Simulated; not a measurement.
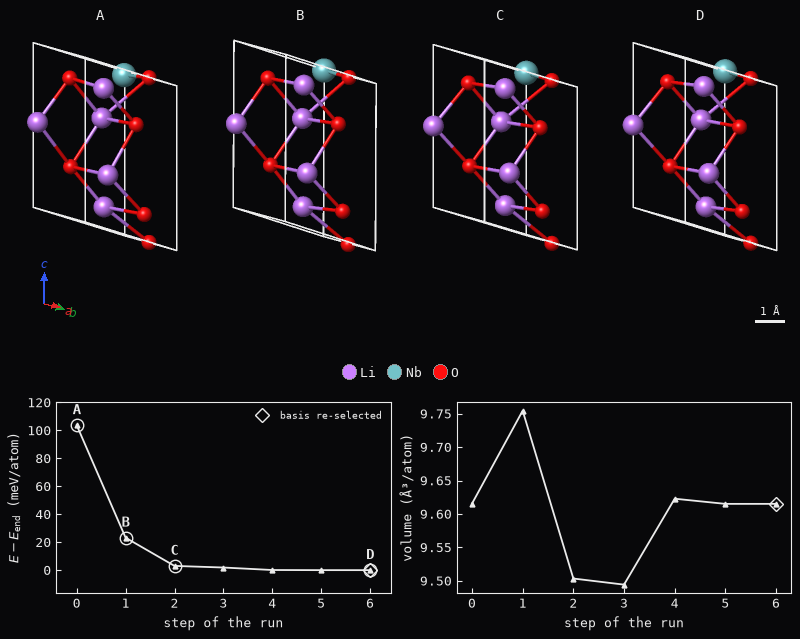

Frames of a relaxation of crystalline Li5NbO5 (set up in P1), marked on the history of the run. The picture is a ball-and-stick view of the cell of the calculation, reduced to other axes, seen from a free direction. Lengths and directions refer to the drawn axes.

Case: all atoms moved at random, sigma 0.1 Å for each component; relaxed back.

The calculation used DFT PBEsol, scalar-relativistic, plane waves, PAW. Settings: plane-wave cutoff 420 eV; k-point mesh 6 × 6 × 4; occupations gaussian; smearing width 0.05 eV; no spin polarisation; cell and atoms relaxed; force threshold 0.01 eV/Å; at most 80 steps.

What happens along the run?

A Li atom moves most relative to the cell: 0.18 Å along [−3 −2 −2]. By element the largest moves are Li 0.18 Å, O 0.18 Å, Nb 0.18 Å. The drawn cell changes at constant volume: a 4.008 → 4.009 Å (0.0 %), b unchanged at 5.224 Å, c 5.777 → 5.776 Å (0.0 %). Among the contacts that change: Li–Nb 2.800 → 3.069 Å, Li–Nb 3.112 → 2.888 Å, Li–O 1.835 → 2.058 Å, Li–Nb 2.682 → 2.888 Å. Among the angles between lasting bonds that change: O–Li–O 166.7° → 179.8°, O–Nb–O 165.6° → 178.5°, O–Nb–O 101.3° → 89.4°. Within 0.06 Å the space group is P1 at the start and C2/m at the end; at a tighter tolerance it can be lower. The energy falls by 104 meV per atom in 5 accepted moves (6 points after the start). Largest force component: 3.8 eV/Å at the start, 0.0035 eV/Å at the end. The pressure goes from 7.62 to −0.01 GPa. The SCF was repeated once at an unchanged geometry on a basis and grid sized afresh for the cell, which shifted the energy by less than 0.05 meV per atom at most. Energy changes below include the shifts from bases selected anew. From step 0 to 1: a Li atom moves most (0.16 Å), volume +1.4 %, energy −80.5 meV per atom. From step 1 to 2: an O atom moves most (0.16 Å), volume −2.6 %, energy −20.2 meV per atom. From step 2 to 6: a Li atom moves most (0.07 Å), volume +1.2 %, energy −3.0 meV per atom.

Run time: the PBEsol cell relaxation behind this (11 atoms in its input) took 61 s (wall time) on 2 threads of Intel Xeon 6975P-C (Granite Rapids), with a peak memory of 0.6 GiB. Command: `dft run input.yaml --threads 2 --pin off --max-ram 5120MiB --backend cpu --events-out ev --progress --plain --runs-dir out`. The host was shared with other jobs. The program was a development build.
